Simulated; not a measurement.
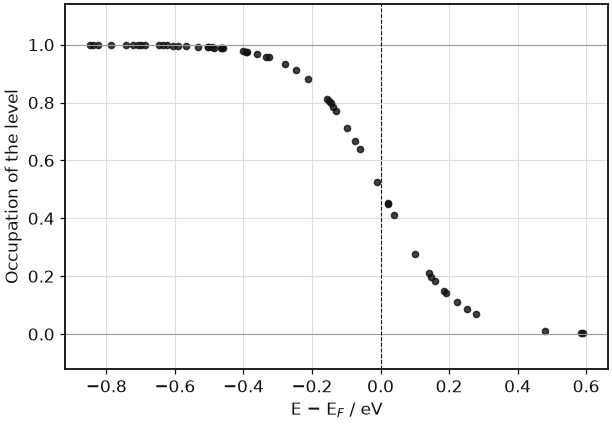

Occupations of the one-electron levels of the k mesh against their energy, from a run on CoCu2SnS4, space group I-42m, 8 atoms in the cell, cell charge +1 e, with the program.

> Name the smearing function and its width.

Fermi-Dirac smearing with a width of 0.11 eV. The occupations stay between 0 and 1 and have long exponential tails; the slope at the Fermi level is 1/(4 × width).

Cost: the run behind this (8 atoms in its input) took 47 s of wall time on one thread (processor not recorded). The program was a development build.
